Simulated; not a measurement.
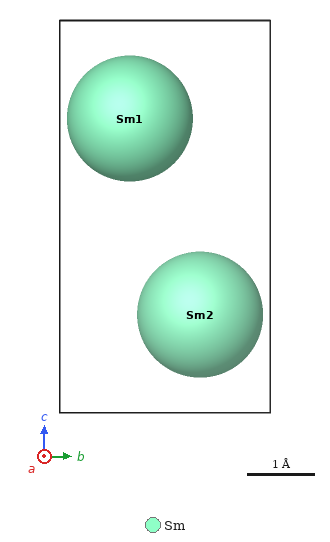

Fig. 1: The structure as given in the input (spheres-only view of the cell of the calculation, along the a axis; atoms are numbered from 1 in the order of the input). An atom can appear more than once, as a periodic image.

# Sm: a failed or faulty run and its cure

System: Sm (P6₃/mmc, 2 atoms in the cell).
Method of the first run: DFT, PBE, plane waves, PAW.

The structure derives from an entry of the Crystallography Open Database. Text and figures count atoms from 1; the logs count them from 0 in places.

### The input, the first run
```yaml
crystal:
  lattice:
    - [3.644, 0.0, 0.0]
    - [-1.822, 3.1557965714, 0.0]
    - [0.0, 0.0, 5.876]
  atoms:
    - { symbol: Sm, position: [0.6666666667, 0.3333333333, 0.75] }
    - { symbol: Sm, position: [0.3333333333, 0.6666666667, 0.25] }
hamiltonian:
  xc: pbe
  pseudopotentials: { kind: paw }
kpoints:
  mp_grid: { grid: [8, 8, 5] }
scf:
  max_iter: 75
output:
  forces: true
  stress: true
  eigenvalues: true
```

Command:
```bash
dft run input.yaml --threads 2 --pin off --max-ram 5632MiB --backend cpu --events-out ev --progress --plain --runs-dir out
```

Hardware: 2 threads of Arm Neoverse V1, 24 GiB of memory available, shared host.

### Output (the first run)
```
Error: YAML parse error: `scf.occupations.method` is required: fixed only where the cell keeps a band gap throughout the run, explicit beside scf.occupations.values (under evaluate: without them), else a smearing such as fermi_dirac (scf.occupations.width is optional; its entry in the input reference gives the default)
```

> What should be changed in this input?

The input was spoiled on purpose: no occupation method (`scf.occupations`). The program refused the input: “YAML parse error: `scf.occupations.method` is required: fixed only where the cell keeps a band gap throughout the run, explicit beside scf.occupations.values (under evaluate: without them), else a smearing such as fermi_dirac (scf.occupations.width is optional; its entry in the input reference gives the default)”

A run of the same system that converges differs from this input as follows (lines with − go, lines with + come):
```diff
-  max_iter: 75
+  occupations: { method: fermi_dirac, width: 0.05 }
```

### Output, shortened to warnings, some set-up lines, iterations and results (the second run)
```
Basis set: ecut = 420 eV, 1315 PW (Γ), exchange–correlation on 50×50×80 points (8 copies of the dense FFT grid, shifted against one another)
Symmetry: 24 space group operations
k-points: 30 of 320
Initial density: superposition of atomic densities (neutral atoms: chi_scale 0, normalization atom), corrected by the library's trained network
[...]
SCF iter   1: F=—  HF=-16479.387721 eV  |F-HF|=—  |Δ(HF+E_count)|=         —  Δρ=1.63e-2  dr2=1.52e-1  ethr=1.77e-3  ⟨swp⟩=5.4  Hψ=3483  notcnv=0
SCF iter   2: F=—  HF=-16479.403644 eV  |F-HF|=—  |Δ(HF+E_count)|=   1.59e-2  Δρ=2.84e-2  dr2=1.97e-1  ethr=4.75e-4  ⟨swp⟩=1.4  Hψ=1151  notcnv=0  defer=4  recentre
SCF iter   3: F=—  HF=-16479.389245 eV  |F-HF|=—  |Δ(HF+E_count)|=   1.44e-2  Δρ=1.75e-2  dr2=1.35e-1  ethr=4.75e-4  ⟨swp⟩=1.3  Hψ=901  notcnv=0  defer=4
SCF iter   4: F=—  HF=-16479.385533 eV  |F-HF|=—  |Δ(HF+E_count)|=   3.71e-3  Δρ=1.21e-2  dr2=8.00e-2  ethr=4.23e-4  ⟨swp⟩=1.0  Hψ=891  notcnv=0  defer=4
SCF iter   5: F=—  HF=-16479.383977 eV  |F-HF|=—  |Δ(HF+E_count)|=   1.56e-3  Δρ=7.55e-3  dr2=3.37e-2  ethr=2.50e-4  ⟨swp⟩=1.0  Hψ=891  notcnv=0  defer=4
[... 9 lines ...]
SCF iter  15: F=—  HF=-16479.389000 eV  |F-HF|=—  |Δ(HF+E_count)|=   8.90e-5  Δρ=1.16e-3  dr2=2.99e-4  ethr=1.29e-7  ⟨swp⟩=2.7  Hψ=1512  notcnv=0  defer=4
SCF iter  16: F=—  HF=-16479.388965 eV  |F-HF|=—  |Δ(HF+E_count)|=   3.53e-5  Δρ=1.12e-4  dr2=3.27e-6  ethr=1.29e-7  ⟨swp⟩=1.0  Hψ=891  notcnv=0  defer=4
SCF iter  17: F=—  HF=-16479.388964 eV  |F-HF|=—  |Δ(HF+E_count)|=   1.07e-6  Δρ=2.09e-5  dr2=2.75e-7  ethr=1.02e-8  ⟨swp⟩=1.0  Hψ=891  notcnv=0  defer=4
SCF iter  18: F=-16479.388964 eV  HF=-16479.388964 eV  |F-HF|=7.40e-8  |Δ(HF+E_count)|=   1.57e-7  Δρ=1.24e-5  dr2=3.58e-8  ethr=3.13e-10  ⟨swp⟩=4.7  Hψ=3574  notcnv=0
SCF 1 converged in 18 iterations: F = -16479.388964 eV  dr2 = 3.58e-8
SCF converged after 18 iterations
Free energy (F): -16479.388964 eV
Harris-Foulkes:  -16479.388964 eV  (|F-HF|=7.40e-8)
Internal energy: -16478.872650 eV  (E = F + TS)
E sigma→0 (E₀):  -16479.130807 eV
Entropy (-TS):   -0.516313 eV (-258.157 meV/atom)
Fermi energy:    11.630189 eV
--- Per-component energies (eV) ---
  E_band       = -22.100896
  E_kinetic    = 681.437659
  E_local      = -3022.673174  (includes V_loc(G=0)·N_el)
  E_nonlocal   = 772.885751
  E_hartree    = 1168.537087
  E_xc         = -356.952290
  E_vxc        = -390.608283  (∫ρ·V_xc dr)
  E_paw        = -12428.875169  (= ΣΔE_a)
  E_vpaw       = -400.219361  (= ΣTr[D̂ρ^β])
  E_aug_tail   = -0.000000  (compensation charges beyond the density's cutoff)
  E_ewald      = -3293.232514
  E_smearing   = -0.516313  (= −TS)
  E_closure    = -0.000000  (closes the sum)
  Σ components = -16479.388964   (vs F -16479.388964, Δ=0.00e0)
--- Forces (eV/Å), atoms counted from 1 ---
  atom   1  Sm     0.00000000     0.00000000     0.00000000
  atom   2  Sm     0.00000000    -0.00000000     0.00000000
  max |Σ_I F_I| component: 3.70e-17 eV/Å
--- Stress (GPa, compression-positive) ---
       -3.868101      -0.000000       0.000000
       -0.000000      -3.868101       0.000000
        0.000000       0.000000      -3.835530
  P = ⅓ Tr σ = -3.8572 GPa (-38.572 kbar)
```

### The two runs side by side

```tsv
quantity	the first run	the second run
outcome	refused	converged
free energy per atom (eV)	–	−8239.6945
gap on the mesh (eV)	–	0.00
pressure (GPa)	–	−3.86
volume per atom (Å³)	–	33.79
largest force (eV/Å)	–	0.000
SCF iterations	–	18
irreducible k-points	–	30
plane waves at Γ	–	1315
```

Notes on the second run: The f shell of Sm is treated without spin polarisation, U or localised f states, so volume, moduli and energies can differ much from those of the real material.
